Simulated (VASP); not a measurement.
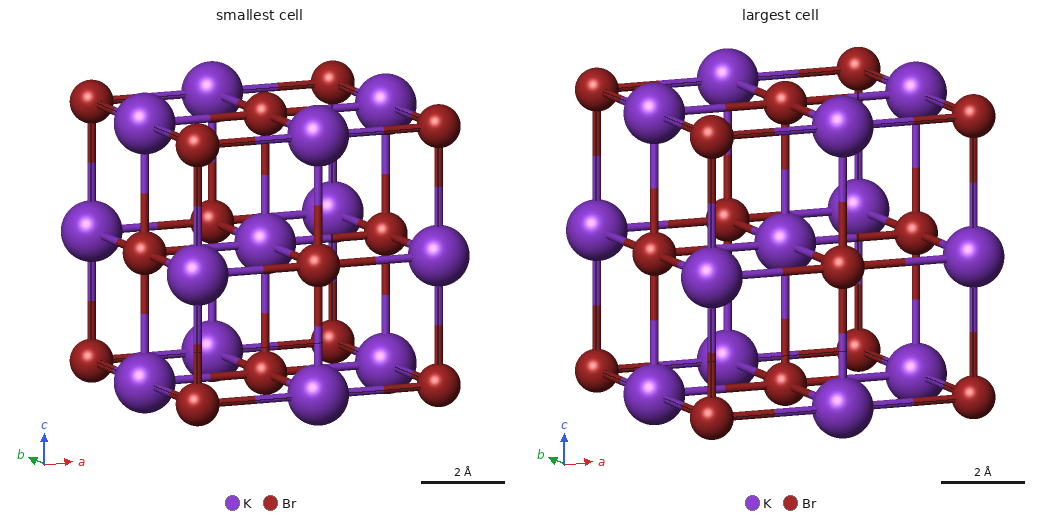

KBr, rock salt (NaCl type), space group Fm-3m (No. 225), relaxed (cell and atoms, zero pressure) with nine functionals; the smallest and the largest of the relaxed conventional cells are drawn to one scale (sticks follow a distance rule). The start was a structure as deposited in the Crystallography Open Database.

Alike in all runs: VASP 6.6.1; cutoff 600 eV; k mesh 7 × 7 × 7 on the run's cell of 2 atoms; occupations fermi-dirac, width 0.05 eV; no spin polarisation; no spin-orbit coupling. LDA runs use LDA potentials, the others PBE ones.

| level | volume (Å³/atom) | a (Å) | gap (eV) |
| --- | --- | --- | --- |
| r2SCAN | 36.08 | 6.609 | 5.07 |
| PBE | 37.75 | 6.709 | 4.31 |
| SCAN | 35.56 | 6.577 | 5.06 |
| rev-vdW-DF2 | 35.64 | 6.582 | 4.28 |
| RPBE | 41.52 | 6.925 | 4.39 |
| AM05 | 37.18 | 6.675 | 4.41 |
| PBEsol | 35.28 | 6.560 | 4.32 |
| vdW-DF-cx | 36.13 | 6.612 | 4.50 |
| LDA | ? | ? | ? |

Q: Fill in the row of LDA.

A: Volume 32.49 Å³/atom; a 6.382 Å; gap 4.32 eV. That is the smallest volume of all.

Q: Order the levels by the relaxed volume, smallest first.

A: LDA (32.49 Å³/atom), PBEsol (35.28 Å³/atom), SCAN (35.56 Å³/atom), rev-vdW-DF2 (35.64 Å³/atom), r2SCAN (36.08 Å³/atom), vdW-DF-cx (36.13 Å³/atom), AM05 (37.18 Å³/atom), PBE (37.75 Å³/atom), RPBE (41.52 Å³/atom). Rows within a few tenths of a per cent can't be told apart.

Gaps are the least found on the k-mesh; a mesh with odd divisions misses some points on the zone boundary, so where the band edges lie there the true gap is smaller.

Notes on single rows: RPBE: the volume moved by over fifteen percent; RPBE: the volume moved by +16 % from the deposited cell, more than functionals usually miss.

Caveat: rows whose functional differs from that of their potentials carry a shift in pressure and volume, which can reorder them.

Timing: 9 timed runs behind this (inputs of 2 atoms) needed 64 s to 4.8 min of wall time each (median 1.9 min), on one MPI rank of Intel Xeon Platinum 8488C (Sapphire Rapids). Among them: LDA cell relaxation, 64 s; PBE cell relaxation, 82 s; PBEsol cell relaxation, 99 s; r2SCAN cell relaxation, 4.4 min; rev-vdW-DF2 cell relaxation, 4.4 min; SCAN cell relaxation, 4.8 min. Launch command: `mpirun -np 1 vasp_std > vasp.out`. The times give a sense of scale, and aren't a controlled comparison. The hosts were shared, so the times are rough.
